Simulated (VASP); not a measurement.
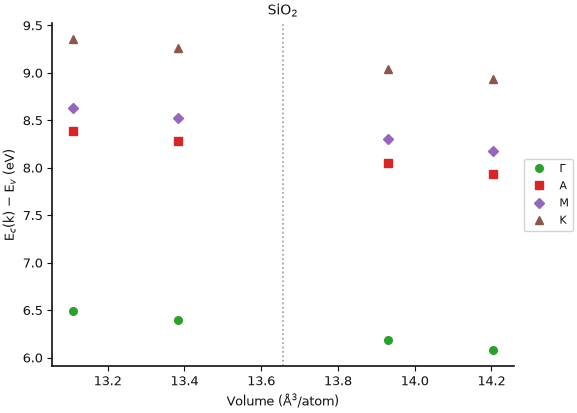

Lowest conduction level at each named k point, counted from the valence-band top at M. One run is left out (dotted line).

System: SiO2, space group P6_422, 9 atoms in the cell. The cell is scaled at fixed shape and fractional positions. At 13.66 Å³/atom, a = 5.061 Å, c = 5.542 Å (hexagonal axes). Method: r2SCAN, VASP PAW PBE potentials, release 64 (Si, O), no spin polarisation, no spin-orbit coupling, 6×6×4 k mesh, 520 eV cutoff, Gaussian smearing of 0.02 eV (VASP).

```csv
volume,Γ (eV),A (eV),M (eV),K (eV)
13.11 Å³/atom,6.49,8.39,8.63,9.36
13.38 Å³/atom,6.40,8.28,8.53,9.26
13.93 Å³/atom,6.19,8.05,8.30,9.05
14.20 Å³/atom,6.08,7.93,8.18,8.93
```

### Fill in the row for 13.66 Å³/atom.

Fits through the other points against the logarithm of the volume give 6.29 eV at Γ, 8.16 eV at A, 8.41 eV at M and 9.15 eV at K (straight lines). The run itself gives 6.30, 8.17, 8.42 and 9.16 eV, within 0.01 eV of the estimates.

### Which of these conduction levels is lowest, and does that change?

The lowest is the one at Γ, over the whole range, so among these points the gap stays indirect.

The PAW data sets were made with another functional. LDA, GGA and most meta-GGA functionals understate gaps. The usual form of SiO2 is α-quartz.

Timing: 5 timed runs behind this (r2SCAN equation of state; inputs of 9 atoms) took 51 to 56 s of wall time each (median 55 s), on 4 MPI ranks of Intel Xeon 6975P-C (Granite Rapids). Launch command: `mpirun -np 4 vasp_std > vasp.out`. The hosts were shared, so the times are rough.
